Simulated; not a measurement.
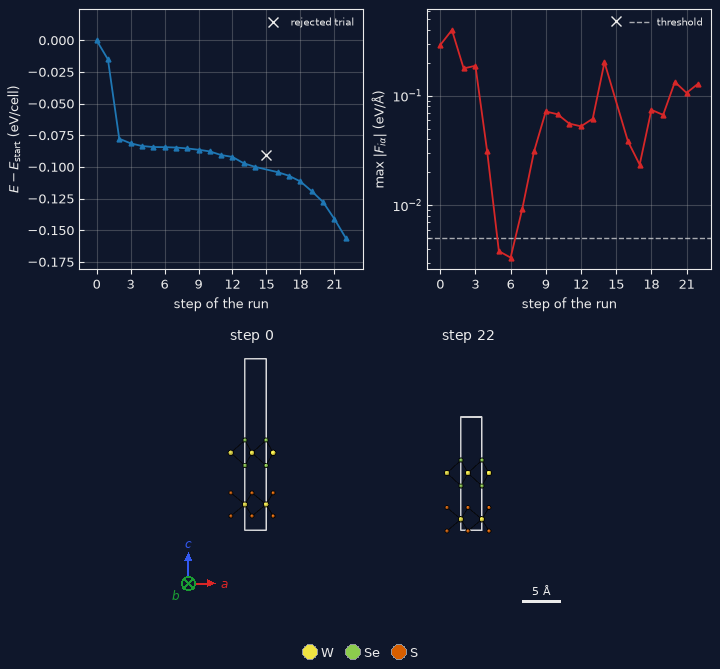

First and last geometry of a relaxation of crystalline WSeS (set up in P3m1), with the history of the run. Style: ball-and-stick. Shown: the cell of the calculation, along the b axis.

Computed with DFT PBE+D3(BJ), scalar-relativistic, plane waves, PAW.

Input
```yaml
crystal:
  lattice:
    - [3.2478306547, 0.0, 0.0]
    - [-1.6239153274, 2.8127038542, 0.0]
    - [0.0, 0.0, 22.77338267]
  atoms:
    - { symbol: W, position: [0.0, 0.0, 0.15054715] }
    - { symbol: W, position: [0.33333333, 0.66666667, 0.4513228] }
    - { symbol: Se, position: [0.0, 0.0, 0.52538137] }
    - { symbol: Se, position: [0.0, 0.0, 0.37720394] }
    - { symbol: S, position: [0.33333333, 0.66666667, 0.08304627] }
    - { symbol: S, position: [0.33333333, 0.66666667, 0.21810246] }
basis:
  ecutwfc: 420
kpoints:
  mp_grid: { grid: [12, 12, 2] }
hamiltonian:
  xc: pbe
  dispersion: d3bj
scf:
  occupations: { method: gaussian, width: 0.02 }
output:
  forces: true
  stress: true
  eigenvalues: true
  write_density: true
  write_potential: true
  elf: true
  volumetric_format: npy
relax:
  adjacent_minimum: "off"
  f_tol: 0.005
  max_steps: 80
  cell: { stress_tol: 0.05 }
```

Run as
```bash
dft run input.yaml --threads 2 --pin off --max-ram 5120MiB --backend cpu --events-out ev --progress --plain --runs-dir out
```

> Read the history and describe the run.

The run was cut off at its time limit before the relaxation converged, so the last structure is only a point on the way. The largest move relative to the cell is that of Se3, 1.40 Å along +c. By element the largest moves are Se 1.40 Å, S 1.35 Å, W 0.81 Å. The drawn cell changes as follows: a = b 3.248 → 3.217 Å (−0.9 %), c 22.773 → 15.038 Å (−34.0 %); the volume changes by −35.2 %. Among the contacts that change: W1–W1 3.248 → 3.217 Å, W1–S6 2.425 → 2.421 Å. The space group stays P3m1 (No. 156). The energy falls by 0.156 eV per cell of the calculation in 21 accepted moves (22 points after the start). The largest force component goes from 0.29 to 0.13 eV/Å. Pressure: −0.59 GPa at the start and 0.17 GPa at the end. The line search rejected the trial step at point 15 of the run, counted from 0.

Timing: the PBE+D3(BJ) cell relaxation behind this (6 atoms in its input) was stopped at its time limit after 14 min of wall time on 2 threads of Arm Neoverse N1, with a peak memory of 0.76 GiB. The host was shared, so the time is rough. The program was a development build.
